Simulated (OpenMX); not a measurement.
## OsSi: 7 runs along one coordinate

System: OsSi (Pm-3m, 2 atoms in the cell).
Method: Kohn-Sham DFT of a periodic cell, PBE, OpenMX 2013 PBE set, no spin polarisation (OpenMX 3.8.5).

The 7 runs differ only in the geometry, by an even scaling of the cell at fixed fractional positions. The structure derives from a Materials Project entry.

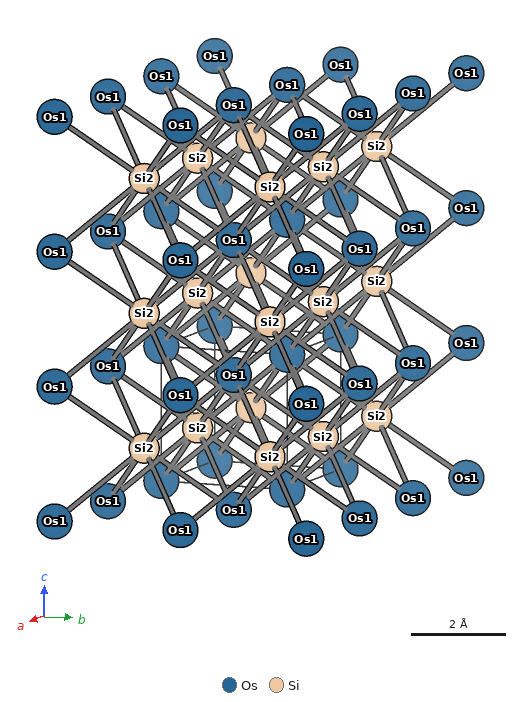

Figure 1. The structure of run 4 (ball-and-stick view of the cell of the calculation, repeated 3 × 2 × 3, seen slightly off an axis; atoms are numbered from 1 in the order of the input).

**Input of run 4**
```
System.CurrrentDirectory             ./
System.Name                          SiOs
DATA.PATH                            ./DFT_DATA13
level.of.stdout                      1
level.of.fileout                     0
Species.Number                       2
<Definition.of.Atomic.Species
  Os  Os7.0-s3p2d2f1         Os_PBE13
  Si  Si7.0-s2p2d1           Si_PBE13
Definition.of.Atomic.Species>

Atoms.Number                         2
Atoms.SpeciesAndCoordinates.Unit     FRAC
<Atoms.SpeciesAndCoordinates
    1  Os    0.0000000000    0.0000000000    0.0000000000   7.000  7.000
    2  Si    0.5000000000    0.5000000000    0.5000000000   2.000  2.000
Atoms.SpeciesAndCoordinates>

Atoms.UnitVectors.Unit               Ang
<Atoms.UnitVectors
     2.9377890000    0.0000000000    0.0000000000
     0.0000000000    2.9377890000    0.0000000000
     0.0000000000    0.0000000000    2.9377890000
Atoms.UnitVectors>

scf.XcType                           GGA-PBE
scf.SpinPolarization                 off
scf.ElectronicTemperature            580.226
scf.energycutoff                     400.0
scf.maxIter                          100
scf.EigenvalueSolver                 band
scf.Kgrid                            9 9 9
scf.Mixing.Type                      rmm-diisk
scf.Init.Mixing.Weight               0.05
scf.Min.Mixing.Weight                0.001
scf.Max.Mixing.Weight                0.3
scf.Mixing.History                   25
scf.Mixing.StartPulay                8
scf.criterion                        1.0e-8
scf.stress.tensor                    on
MD.Type                              nomd
```

Command:
```bash
openmx SiOs.dat -nt 1 > SiOs.std
```

Lattice vectors (Å) and fractional positions of run 4:
```
   2.937789    0.000000    0.000000
   0.000000    2.937789    0.000000
   0.000000    0.000000    2.937789
Os  0.000000  0.000000  0.000000
Si  0.500000  0.500000  0.500000
```

Run 2 has the same physical settings and fractional positions; its lattice vectors (Å) are:
```
   2.898084    0.000000    0.000000
   0.000000    2.898084    0.000000
   0.000000    0.000000    2.898084
```

**Results, with one run withheld**

```tsv
run	volume per atom (Å³)	free energy per atom, from the lowest run given (meV)
1	11.917	102.27
2	12.170	?
3	12.424	27.79
4	12.677	8.68
5	12.931	0.00
6	13.185	0.45
7	13.438	9.05
```

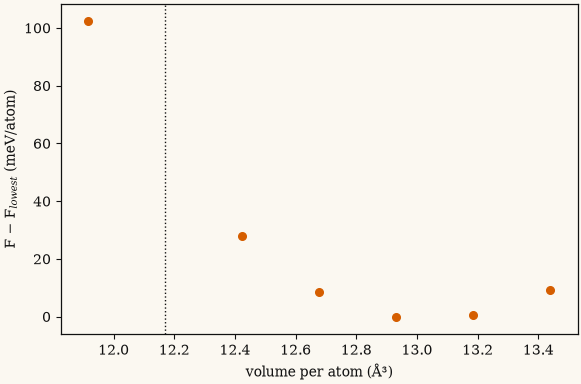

Figure 2. Free energy per atom of the runs given; the dotted line marks run 2.

What should run 2 give?

A cubic polynomial in V^(−2/3) (the Birch–Murnaghan form), fitted to the 6 runs given, misses them by at most 0.05 meV per atom. With x = V^(−2/3) − 0.18327 Å⁻², it reads F = 5.3886 + 4508.7 x + 8.1612e+05 x² + 2.3883e+06 x³ (meV per atom). At run 2 it gives 58.54 meV per atom, and the run itself gives 58.54. The fit has its minimum at 13.043 Å³ per atom, where V d²F/dV² gives 283 GPa: the bulk modulus at this level, since symmetry fixes the shape and the positions.

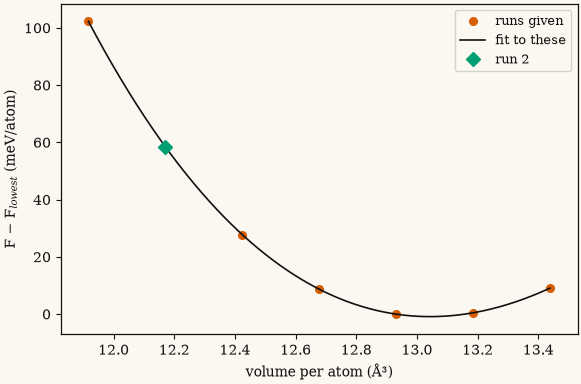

Figure 3. The fit and the withheld run.

**Some lines of the output (run 2)**
```
[...]
  Cell_Volume =    164.259138781120 (Bohr^3)
        Total energy (Hartree) at MD = 1
   kloop=0
   kloop=1
   kloop=364
```

Notes: Spin–orbit coupling is left out, which matters for Os. With a small basis of atomic orbitals these values can differ much from converged plane-wave results.

Cost: 7 timed runs behind this (PBE single point; inputs of 2 atoms) took 1.8 to 2.1 min of wall time each (median 1.9 min), on one thread of Arm Neoverse V2. The hosts were shared, so the times are rough.
